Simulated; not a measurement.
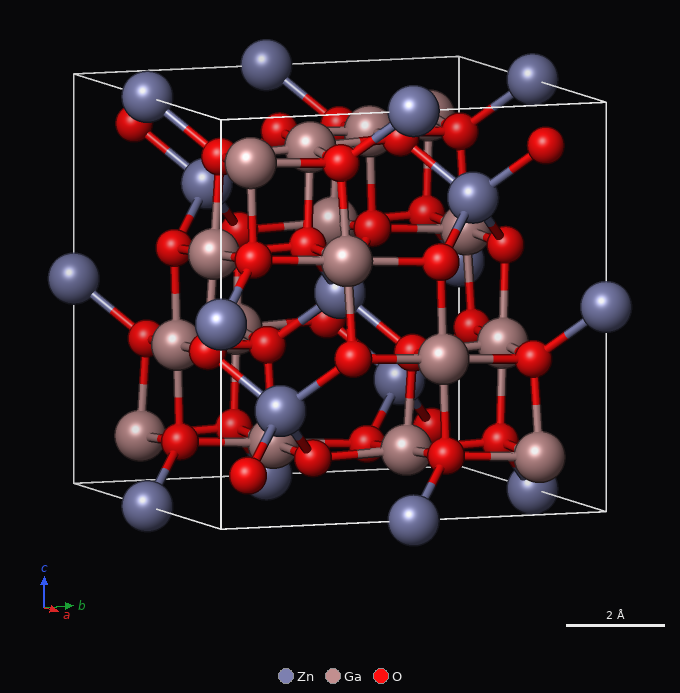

Figure 1. The structure as given in the input (ball-and-stick view of the cell 4 times as large as that of the calculation, set on its symmetry axes, seen slightly off an axis). Near neighbours in the crystal (not all of them lie inside the picture): Zn has 4 O at 2.00 Å; Ga has 6 O at 2.02 Å; O has 3 Ga at 2.02 Å and 1 Zn at 2.00 Å.

## Run report: ZnGa2O4, geometry relaxation

- system: ZnGa2O4 (Fd-3m, 14 atoms in the cell)
- method: DFT, PBE, plane waves, PAW, no spin polarisation

The structure derives from a Materials Project entry.

**Input**
```yaml
crystal:
  lattice:
    - [0.0, 4.2238771506, 4.2238771506]
    - [4.2238771506, 0.0, 4.2238771506]
    - [4.2238771506, 4.2238771506, 0.0]
  atoms:
    - { symbol: Zn, position: [0.5, 0.5, 0.5] }
    - { symbol: Zn, position: [0.75, 0.75, 0.75] }
    - { symbol: Ga, position: [0.125, 0.125, 0.625] }
    - { symbol: Ga, position: [0.125, 0.625, 0.125] }
    - { symbol: Ga, position: [0.625, 0.125, 0.125] }
    - { symbol: Ga, position: [0.125, 0.125, 0.125] }
    - { symbol: O, position: [0.8866285106, 0.3401144683, 0.8866285106] }
    - { symbol: O, position: [0.3633714894, 0.3633714894, 0.9098855317] }
    - { symbol: O, position: [0.3633714894, 0.3633714894, 0.3633714894] }
    - { symbol: O, position: [0.9098855317, 0.3633714894, 0.3633714894] }
    - { symbol: O, position: [0.8866285106, 0.8866285106, 0.8866285106] }
    - { symbol: O, position: [0.3401144683, 0.8866285106, 0.8866285106] }
    - { symbol: O, position: [0.3633714894, 0.9098855317, 0.3633714894] }
    - { symbol: O, position: [0.8866285106, 0.8866285106, 0.3401144683] }
basis:
  ecutwfc: 420
kpoints:
  mp_grid: { grid: [2, 2, 2] }
hamiltonian:
  xc: pbe
scf:
  occupations: { method: gaussian, width: 0.02 }
output:
  forces: true
  stress: true
  eigenvalues: true
  write_density: true
  write_potential: true
  elf: true
  volumetric_format: npy
relax:
  adjacent_minimum: "off"
  f_tol: 0.005
  max_steps: 80
  cell: { stress_tol: 0.05 }
```

Machine: 2 threads of Arm Neoverse V1, 24 GiB of memory available, shared host.

Command:
```bash
dft run input.yaml --threads 2 --pin off --max-ram 5120MiB --backend cpu --events-out ev --progress --plain --runs-dir out
```

**Output**
```
Engine: dft, aarch64-unknown-linux-gnu
Pseudopotentials: kind: paw
Pseudopotential: Zn, paw, valence charge 12, recommended cutoff 420 eV (normal), Zn.paw
Pseudopotential: Ga, paw, valence charge 13, recommended cutoff 420 eV (normal), Ga.paw
Pseudopotential: O, paw, valence charge 6, recommended cutoff 420 eV (normal), O.paw
Functional definition: PBE
  parameter kappa = 0.804
  parameter beta = 0.06672455060314922
  exchange = pbe_x(kappa = kappa, mu = beta*pi^2/3)
  correlation = pbe_c(beta = beta)
Crystal: 14 atoms, lattice volume = 150.718 Å³
Basis set: ecut = 420 eV, 2891 PW (Γ), exchange–correlation on 80×80×80 points (8 copies of the dense FFT grid, shifted against one another)
Bands: 76, of which v1, the nominal top of the filled ones, is band 62 counted from 1 (61 counted from 0)
Symmetry: 48 space group operations
Space group: Fd-3m (ITA 227), of the structure as read, at distance tolerance 5.3e-5 Å
k-points: 3 of 8
Non-local potential: Zn, projectors of the file, l = 0: 2, l = 1: 2, l = 2: 3, l = 3: 1
Non-local potential: Ga, projectors of the file, l = 0: 2, l = 1: 2, l = 2: 3, l = 3: 1
Non-local potential: O, projectors of the file, l = 0: 2, l = 1: 2, l = 2: 1
PAW form: soft (Blöchl's): semilocal exchange-correlation on the pseudo side does not see the compensation charge
PAW one-centre angular grid: Zn, 590 points (default); XC on 64 Gauss nodes
PAW one-centre angular grid: Ga, 590 points (default); XC on 64 Gauss nodes
PAW one-centre angular grid: O, 110 points (default); XC on 64 Gauss nodes
Initial density: superposition of atomic densities (neutral atoms: chi_scale 0, normalization atom), corrected by the library's trained network
Initial wavefunctions: pseudopotential atomic-orbital guess
Functional: x = pbe(κ = 0.804, μ = 0.2195149727645171), c = pbe(β = 0.06672455060314922)
SCF iter   1: F=—  HF=-26314.247158 eV  |F-HF|=—  |Δ(HF+E_count)|=         —  Δρ=1.28e-3  dr2=3.03e-3  ethr=1.77e-3  ⟨swp⟩=6.0  Hψ=798  notcnv=0  defer=7
preconditioner: auto → Resta (q_TF=auto, 2.641 Å⁻¹)  ε∞=5.3  [insulator: Δε(μ)=2.386 eV  Ē_g=16.306 eV  σ=0.020 eV  W_gap=1.00  n_scr=58 (ndim 8)  ℏωp=33.7 eV  f_vac=0.033  D(μ)=0.00/eV (n_scr^D=0)  ε∞_Penn≈5.3]
SCF iter   2: F=—  HF=-26314.248478 eV  |F-HF|=—  |Δ(HF+E_count)|=   1.32e-3  Δρ=6.54e-4  dr2=4.46e-4  ethr=2.44e-6  ⟨swp⟩=2.3  Hψ=475  notcnv=0  defer=17
SCF iter   3: F=—  HF=-26314.248801 eV  |F-HF|=—  |Δ(HF+E_count)|=   3.23e-4  Δρ=3.08e-4  dr2=1.58e-4  ethr=3.60e-7  ⟨swp⟩=2.7  Hψ=384  notcnv=0  defer=17
SCF iter   4: F=—  HF=-26314.248914 eV  |F-HF|=—  |Δ(HF+E_count)|=   1.13e-4  Δρ=1.15e-4  dr2=1.55e-5  ethr=1.28e-7  ⟨swp⟩=2.0  Hψ=313  notcnv=0  defer=17
SCF iter   5: F=—  HF=-26314.248828 eV  |F-HF|=—  |Δ(HF+E_count)|=   8.64e-5  Δρ=4.36e-5  dr2=2.73e-6  ethr=1.25e-8  ⟨swp⟩=2.0  Hψ=310  notcnv=0  defer=17
SCF iter   6: F=—  HF=-26314.248832 eV  |F-HF|=—  |Δ(HF+E_count)|=   4.22e-6  Δρ=1.48e-5  dr2=3.13e-7  ethr=2.20e-9  ⟨swp⟩=2.0  Hψ=394  notcnv=0  defer=17
SCF iter   7: F=-26314.248832 eV  HF=-26314.248832 eV  |F-HF|=4.25e-8  |Δ(HF+E_count)|=   2.45e-7  Δρ=8.05e-6  dr2=4.68e-8  ethr=8.06e-11  ⟨swp⟩=13.3  Hψ=1697  notcnv=0
SCF 1 converged in 7 iterations: F = -26314.248832 eV  dr2 = 4.68e-8
  greatest PAW one-centre occupation: 0.998 electrons in one spin orbital (limit 2), on the Ga atom at site 2 (counted from 0), in its partial waves of l = 2
relax step   1: F+E_penalty+E_count = -26314.24883210 eV  Δ(F+E_penalty+E_count) = +0.000e0 eV  max|allowed force component| = 4.798e-5 eV/Å  Δτ_max = 0.0000 Å  P = +0.021 GPa  Ω = 150.718 Å³  (7 SCF iters, dr2 threshold 1.00e-7 eV, accepted)
Initial density: handed on by an earlier stage of this run
Initial wavefunctions: pseudopotential atomic-orbital guess (no wavefunctions were taken with the density)
iter 1 solved again at ethr=6.18e-8 eV; its pass at ethr=3.10e-3 eV (dr2=7.66e-5 eV) is discarded
SCF iter   1: F=—  HF=-26314.248902 eV  |F-HF|=—  |Δ(HF+E_count)|=         —  Δρ=9.07e-6  dr2=5.29e-8  ethr=6.18e-8  ⟨swp⟩=3.3  Hψ=1485  notcnv=0
preconditioner: auto → Resta (q_TF=auto, 2.641 Å⁻¹)  ε∞=5.3  [insulator: Δε(μ)=2.380 eV  Ē_g=16.306 eV  σ=0.020 eV  W_gap=1.00  n_scr=58 (ndim 8)  ℏωp=33.7 eV  f_vac=0.033  D(μ)=0.00/eV (n_scr^D=0)  ε∞_Penn≈5.3]
SCF iter   2: F=—  HF=-26314.248832 eV  |F-HF|=—  |Δ(HF+E_count)|=   6.94e-5  Δρ=3.27e-6  dr2=1.63e-8  ethr=4.27e-11  ⟨swp⟩=2.3  Hψ=424  notcnv=0
SCF iter   3: F=—  HF=-26314.248832 eV  |F-HF|=—  |Δ(HF+E_count)|=   4.57e-9  Δρ=2.48e-6  dr2=5.73e-9  ethr=1.32e-11  ⟨swp⟩=2.3  Hψ=350  notcnv=0
SCF iter   4: F=—  HF=-26314.248832 eV  |F-HF|=—  |Δ(HF+E_count)|=   8.46e-9  Δρ=9.87e-7  dr2=1.50e-9  ethr=4.62e-12  ⟨swp⟩=2.7  Hψ=456  notcnv=0
SCF iter   5: F=—  HF=-26314.248832 eV  |F-HF|=—  |Δ(HF+E_count)|=   2.15e-9  Δρ=4.17e-7  dr2=2.14e-10  ethr=1.21e-12  ⟨swp⟩=2.0  Hψ=398  notcnv=0
SCF iter   6: F=-26314.248832 eV  HF=-26314.248832 eV  |F-HF|=2.91e-11  |Δ(HF+E_count)|=  1.89e-10  Δρ=1.56e-7  dr2=4.71e-11  ethr=1.00e-12  ⟨swp⟩=5.7  Hψ=998  notcnv=0
SCF 2 converged in 6 iterations: F = -26314.248832 eV  dr2 = 4.71e-11
  greatest PAW one-centre occupation: 0.998 electrons in one spin orbital (limit 2), on the Ga atom at site 3 (counted from 0), in its partial waves of l = 2
relax step   2: F+E_penalty+E_count = -26314.24883216 eV  Δ(F+E_penalty+E_count) = -5.314e-8 eV  max|allowed force component| = 4.358e-5 eV/Å  Δτ_max = 0.0000 Å  P = +0.020 GPa  Ω = 150.718 Å³  stress off target by 2.05e-2 GPa  SCF on the basis re-selected at this cell (its energy is not comparable with the rows above)  (6 SCF iters)
```

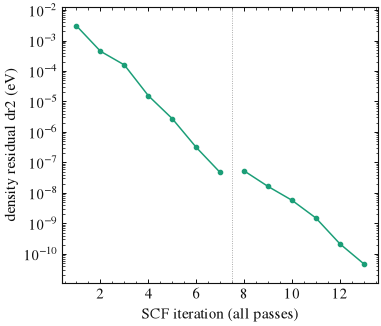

Figure 2. Convergence of the self-consistent field: density residual dr2 against the SCF iteration. The dotted lines part the SCF passes of the relaxation: geometry steps, rejected trials and re-solves on a re-selected basis. The passes take 7 and 6 iterations.

```
basis re-selected at this cell: Δ(F+E_penalty+E_count) = -5.314e-8 eV, ΔP = -0.000 GPa vs the last step (what re-selecting the basis moved, of the pressure what is left beyond the Pulay correction that the steps carried, after the strain that the cell walked since its last selection, with what the two solves' SCF thresholds leave and, on support functions, any second-order correction that the steps lacked; it is no measure of the basis error at this ecutwfc). This SCF's stress stands 2.05e-2 GPa from its target on what of the cell is left free (relax.cell.stress_tol is 5.00e-2 GPa) and its largest allowed force component is 4.36e-5 eV/Å (relax.f_tol is 5.00e-3 eV/Å): within both
SCF converged after 6 iterations
Free energy (F): -26314.248832 eV
Harris-Foulkes:  -26314.248832 eV  (|F-HF|=2.91e-11)
Internal energy: -26314.248832 eV  (E = F + TS)
E sigma→0 (E₀):  -26314.248832 eV
Fermi energy:    8.823625 eV
--- Per-component energies (eV) ---
  E_band       = -7.329880
  E_kinetic    = 2128.702882
  E_local      = -13129.915343  (includes V_loc(G=0)·N_el)
  E_nonlocal   = 3358.796530
  E_hartree    = 5762.896786
  E_xc         = -1130.815447
  E_vxc        = -1078.249138  (∫ρ·V_xc dr)
  E_paw        = -12927.856214  (= ΣΔE_a)
  E_vpaw       = -2812.476615  (= ΣTr[D̂ρ^β])
  E_aug_tail   = 0.018552  (compensation charges beyond the density's cutoff)
  E_ewald      = -10376.076579
  E_smearing   = -0.000000  (= −TS)
  E_closure    = 0.000000  (closes the sum)
  Σ components = -26314.248832   (vs F -26314.248832, Δ=0.00e0)
--- Forces (eV/Å), atoms counted from 1 ---
  atom   1  Zn     0.00000000    -0.00000000     0.00000000
  atom   2  Zn     0.00000000     0.00000000    -0.00000000
  atom   3  Ga    -0.00000000     0.00000000     0.00000000
  atom   4  Ga     0.00000000     0.00000000    -0.00000000
  atom   5  Ga     0.00000000     0.00000000     0.00000000
  atom   6  Ga     0.00000000     0.00000000    -0.00000000
  atom   7  O      0.00004358    -0.00004358     0.00004358
  atom   8  O     -0.00004358    -0.00004358     0.00004358
  atom   9  O      0.00004358     0.00004358     0.00004358
  atom  10  O      0.00004358    -0.00004358    -0.00004358
  atom  11  O     -0.00004358    -0.00004358    -0.00004358
  atom  12  O     -0.00004358     0.00004358     0.00004358
  atom  13  O     -0.00004358     0.00004358    -0.00004358
  atom  14  O      0.00004358     0.00004358    -0.00004358
  max |Σ_I F_I| component: 4.62e-18 eV/Å
--- Stress (GPa, compression-positive) ---
        0.020471      -0.000000       0.000000
       -0.000000       0.020471      -0.000000
       -0.000000       0.000000       0.020471
  P = ⅓ Tr σ = 0.0205 GPa (0.205 kbar)
--- Band table (eV) ---
  k-point 0: bands = ["-10.7115", "-9.3398", "-9.1935", "-9.1935", "-9.1935", "-8.9580", "-8.9580", "-8.9580", "-4.9628", "-4.9336", "-4.9336", "-4.7817", "-4.7817", "-4.7817", "-4.7762", "-4.7762", "-4.7762", "-4.6753", "-4.6753", "-4.6038", "-4.6038", "-4.6038", "-4.5208", "-4.5208", "-4.5208", "-3.9722", "-3.9722", "-3.9722", "1.7486", "1.8062", "1.8062", "1.8062", "2.1609", "2.4813", "2.4813", "3.3526", "3.3526", "3.3526", "3.4572", "3.4572", "3.4572", "3.7566", "3.7566", "4.4681", "4.4681", "5.4761", "5.4761", "5.4761", "5.8098", "5.8098", "5.8098", "7.4011", "7.4011", "7.4324", "7.4324", "7.4324", "7.4403", "7.4403", "7.4403", "7.5149", "7.5149", "7.5149", "10.0134", "13.5857", "13.5857", "13.5857", "13.8969", "15.1079", "15.1079", "15.1079", "15.8695", "17.9314", "17.9314", "17.9314", "20.0445", "20.0445"]
  k-point 1: bands = ["-10.3149", "-9.7829", "-9.1761", "-9.1761", "-9.1694", "-9.0852", "-8.9911", "-8.9911", "-4.8719", "-4.8719", "-4.8608", "-4.7840", "-4.7509", "-4.7145", "-4.7145", "-4.6964", "-4.6832", "-4.6832", "-4.6512", "-4.6512", "-4.6085", "-4.6085", "-4.5208", "-4.5017", "-4.5017", "-4.2954", "-4.2954", "-3.9881", "1.9963", "1.9963", "2.0550", "2.1157", "2.9102", "3.0787", "3.0787", "3.2328", "3.5248", "3.5248", "3.5743", "3.5743", "3.8751", "3.8751", "3.8799", "3.8799", "4.3254", "4.9830", "5.3398", "5.4058", "5.4058", "5.6968", "5.6968", "5.9803", "6.0497", "6.6350", "6.6350", "6.8505", "6.8505", "7.1336", "7.4308", "7.4308", "7.6335", "7.6335", "12.7843", "13.0427", "14.6587", "14.9499", "14.9499", "15.0642", "16.0776", "16.0776", "17.3939", "18.1089", "18.3112", "18.3112", "18.3249", "18.3249"]
  k-point 2: bands = ["-10.0119", "-10.0119", "-9.1767", "-9.1767", "-9.1672", "-9.1672", "-9.0175", "-9.0175", "-4.8094", "-4.8094", "-4.8072", "-4.8072", "-4.7564", "-4.7564", "-4.6966", "-4.6966", "-4.6768", "-4.6768", "-4.6625", "-4.6625", "-4.6221", "-4.6221", "-4.5048", "-4.5048", "-4.4651", "-4.4651", "-4.1440", "-4.1440", "2.1245", "2.1245", "2.1891", "2.1891", "3.0226", "3.0226", "3.3665", "3.3665", "3.3822", "3.3822", "3.7222", "3.7222", "3.9431", "3.9431", "4.2997", "4.2997", "4.6837", "4.6837", "5.1986", "5.1986", "5.3602", "5.3602", "5.5740", "5.5740", "5.9052", "5.9052", "6.3568", "6.3568", "6.9655", "6.9655", "7.4203", "7.4203", "7.4953", "7.4953", "13.5411", "13.5411", "15.1641", "15.1641", "15.2967", "15.2967", "16.2020", "16.2020", "18.0664", "18.0664", "18.5733", "18.5733", "18.8855", "18.8855"]
--- Relaxed structure (1 steps of the walk, 1 accepted, 1 SCFs on fresh bases) ---
  F+E_penalty+E_count = -26314.24883216 eV   max|allowed force component| = 4.358e-5 eV/Å   (the final SCF, on the basis selected at the relaxed cell)
  cell:  # Å, volume = 150.7176 Å³
    - [0.0, 4.2238771506, 4.2238771506]
    - [4.2238771506, 0.0, 4.2238771506]
    - [4.2238771506, 4.2238771506, 0.0]
  atoms:
    - { symbol: Zn, position: [0.49999999999999994, 0.49999999999999994, 0.49999999999999994] }
    - { symbol: Zn, position: [0.7499999999999999, 0.7499999999999999, 0.7499999999999999] }
    - { symbol: Ga, position: [0.12499999999999999, 0.12499999999999999, 0.6249999999999999] }
    - { symbol: Ga, position: [0.125, 0.6249999999999999, 0.125] }
    - { symbol: Ga, position: [0.6249999999999999, 0.125, 0.125] }
    - { symbol: Ga, position: [0.12499999999999999, 0.12499999999999999, 0.12499999999999999] }
    - { symbol: O, position: [0.8866285105749999, 0.340114468275, 0.886628510575] }
    - { symbol: O, position: [0.36337148942499997, 0.36337148942499997, 0.9098855317249999] }
    - { symbol: O, position: [0.36337148942499997, 0.36337148942499997, 0.36337148942499997] }
    - { symbol: O, position: [0.9098855317249999, 0.36337148942499997, 0.36337148942499997] }
    - { symbol: O, position: [0.8866285105749999, 0.8866285105749999, 0.8866285105749999] }
    - { symbol: O, position: [0.340114468275, 0.8866285105749999, 0.886628510575] }
    - { symbol: O, position: [0.36337148942499997, 0.9098855317249999, 0.36337148942499997] }
    - { symbol: O, position: [0.8866285105749999, 0.8866285105749999, 0.340114468275] }
```

**Trajectory as extended XYZ (Å, eV, eV/Å), 2 frames, from step=1 to step=2**
```
14
Lattice="0.0000 4.2239 4.2239 4.2239 0.0000 4.2239 4.2239 4.2239 0.0000" Properties=species:S:1:pos:R:3:forces:R:3 step=1 energy=-26314.24883 pressure_GPa=0.02
Zn    4.2239    4.2239    4.2239    0.0000   0.0000   0.0000
Zn    6.3358    6.3358    6.3358    0.0000   0.0000   0.0000
Ga    3.1679    3.1679    1.0560    0.0000   0.0000   0.0000
Ga    3.1679    1.0560    3.1679    0.0000   0.0000   0.0000
Ga    1.0560    3.1679    3.1679    0.0000   0.0000   0.0000
Ga    1.0560    1.0560    1.0560    0.0000   0.0000   0.0000
O     5.1816    7.4900    5.1816    0.0000   0.0000   0.0000
O     5.3781    5.3781    3.0697    0.0000   0.0000   0.0000
O     3.0697    3.0697    3.0697    0.0000   0.0000   0.0000
O     3.0697    5.3781    5.3781    0.0000   0.0000   0.0000
O     7.4900    7.4900    7.4900    0.0000   0.0000   0.0000
O     7.4900    5.1816    5.1816    0.0000   0.0000   0.0000
O     5.3781    3.0697    5.3781    0.0000   0.0000   0.0000
O     5.1816    5.1816    7.4900    0.0000   0.0000   0.0000
14
Lattice="0.0000 4.2239 4.2239 4.2239 0.0000 4.2239 4.2239 4.2239 0.0000" Properties=species:S:1:pos:R:3:forces:R:3 step=2 energy=-26314.24883 pressure_GPa=0.02
Zn    4.2239    4.2239    4.2239    0.0000   0.0000   0.0000
Zn    6.3358    6.3358    6.3358    0.0000   0.0000   0.0000
Ga    3.1679    3.1679    1.0560    0.0000   0.0000   0.0000
Ga    3.1679    1.0560    3.1679    0.0000   0.0000   0.0000
Ga    1.0560    3.1679    3.1679    0.0000   0.0000   0.0000
Ga    1.0560    1.0560    1.0560    0.0000   0.0000   0.0000
O     5.1816    7.4900    5.1816    0.0000   0.0000   0.0000
O     5.3781    5.3781    3.0697    0.0000   0.0000   0.0000
O     3.0697    3.0697    3.0697    0.0000   0.0000   0.0000
O     3.0697    5.3781    5.3781    0.0000   0.0000   0.0000
O     7.4900    7.4900    7.4900    0.0000   0.0000   0.0000
O     7.4900    5.1816    5.1816    0.0000   0.0000   0.0000
O     5.3781    3.0697    5.3781    0.0000   0.0000   0.0000
O     5.1816    5.1816    7.4900    0.0000   0.0000   0.0000
```

**Summary**

```json
{"quantity": "outcome", "value": "converged"}
{"quantity": "space group (tolerance 0.01 Å)", "value": "Fd-3m (227)"}
{"quantity": "electrons treated", "value": "124"}
{"quantity": "free energy", "value": "−26314.2488 eV"}
{"quantity": "Fermi energy", "value": "8.824 eV"}
{"quantity": "gap on the k-point mesh", "value": "2.38 eV"}
{"quantity": "pressure", "value": "0.02 GPa"}
{"quantity": "final volume", "value": "150.72 Å³"}
{"quantity": "largest force (length of the vector) at the end", "value": "under 0.001 eV/Å"}
{"quantity": "final cell", "value": "a = 5.973 Å, b = 5.973 Å, c = 5.973 Å, α = 60.00°, β = 60.00°, γ = 60.00°"}
{"quantity": "wall time", "value": "4.2 s (CPU time 7.6 s)"}
{"quantity": "peak memory", "value": "0.46 GiB"}
```

**Notes**

These settings are looser than, or depart from, a standard set-up, so the numbers are not reference values for this system.
